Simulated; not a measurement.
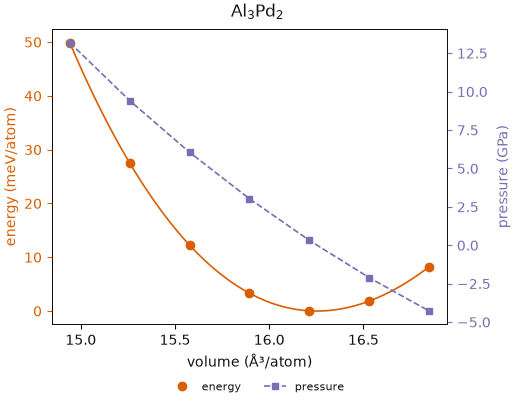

The figure shows the energy and pressure against volume for Al₃Pd₂, space group P-3m1 (No. 164).

Cell as given: a = 4.212 Å, b = 4.212 Å, c = 5.172 Å, α = 90.00°, β = 90.00°, γ = 120.00°; 5 atoms.

Computed with an electronic-structure code: plane-wave DFT, no spin polarisation; energies at scaled volumes of the given cell, shape and fractions fixed, counted from the fit's minimum, third-order Birch-Murnaghan fit. Level: PBE.

- k mesh: 7×7×5
- occupations: Fermi–Dirac
- smearing width: 0.05 eV
- potentials: built-in PAW
- wave cutoff: 420 eV
- density cutoff: 1680 eV

### What equilibrium volume and bulk modulus follow from the curve?

A third-order Birch–Murnaghan fit gives V0 = 16.25 Å³/atom, B0 = 129 GPa and B′ = 4.6.

### Read off the course of the pressure.

It falls from 13.19 GPa at volume 14.94 Å³/atom to −4.28 GPa at 16.85 Å³/atom, and changes sign near 16.25 Å³/atom.

Caveats: shape and atomic fractions are frozen while scaling, which makes layered, chain and framework solids too stiff.

Time and hardware: the PBE equation of state behind this (5 atoms in its input) took 12 s (wall time) on 2 threads of Arm Neoverse V2. The host was shared, so the time is rough. The program was a development build.
